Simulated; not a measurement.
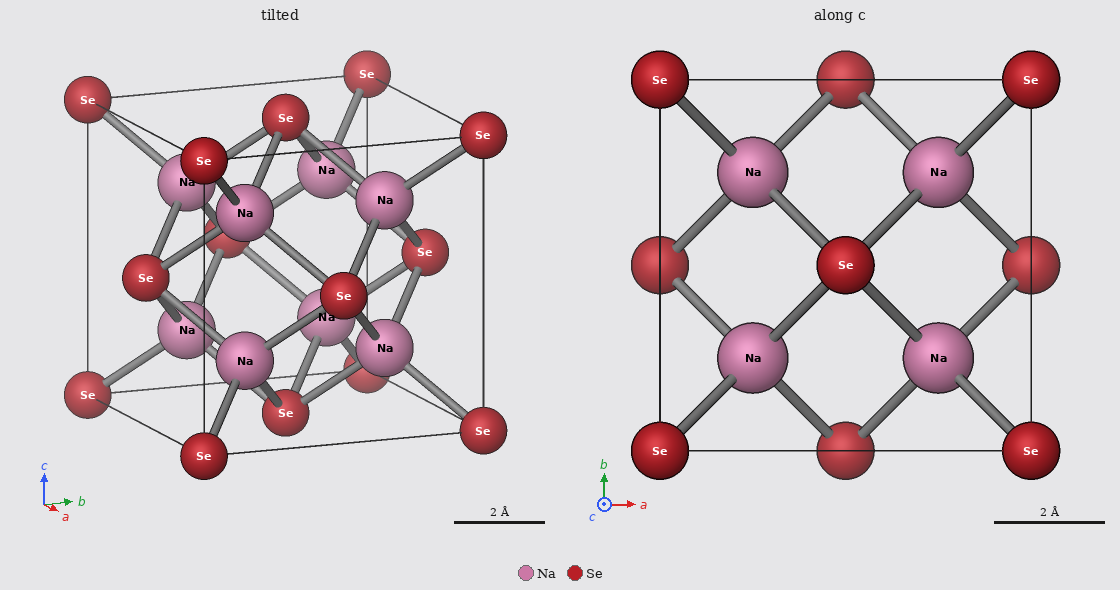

An orthographic ball-and-stick view of the structure, slightly off an axis and along the c axis. Thin lines show the conventional unit cell, with boundary atoms drawn in all their periodic places.

Lattice parameters: a = 6.760 Å, b = 6.760 Å, c = 6.760 Å, α = 90.00°, β = 90.00°, γ = 90.00°.

### Determine the stoichiometry.

Na₂Se. The cell holds 8 Na, 4 Se, counting shared atoms by their share.

### What kind of lattice is this?

Face-centred cubic.

### What space-group symmetry does the structure have?

Fm-3m (No. 225), with Na on 8c and Se on 4a.

### What structure family is shown?

Antifluorite.

### How many neighbours does Na have, and of what kind?

Four Se in a tetrahedral arrangement at about 2.9 Å.

### What extended units do the bonds make?

The bonds build a three-dimensional framework.

The cell started as a structure listed in the Materials Project. Earlier steps of the study may have refined or changed the cell and positions. The program was used for an electronic-structure calculation on it.

Time and hardware: the PBE+D3(BJ) single point behind this (3 atoms in its input) took 1 s on one thread of Arm Neoverse V1, with a peak memory of 0.29 GiB. Command: `dft run input.yaml --threads 1 --pin off --max-ram 2048MiB --backend cpu --events-out ev --progress --plain --runs-dir out`. The host was shared with other jobs. The program was a development build.
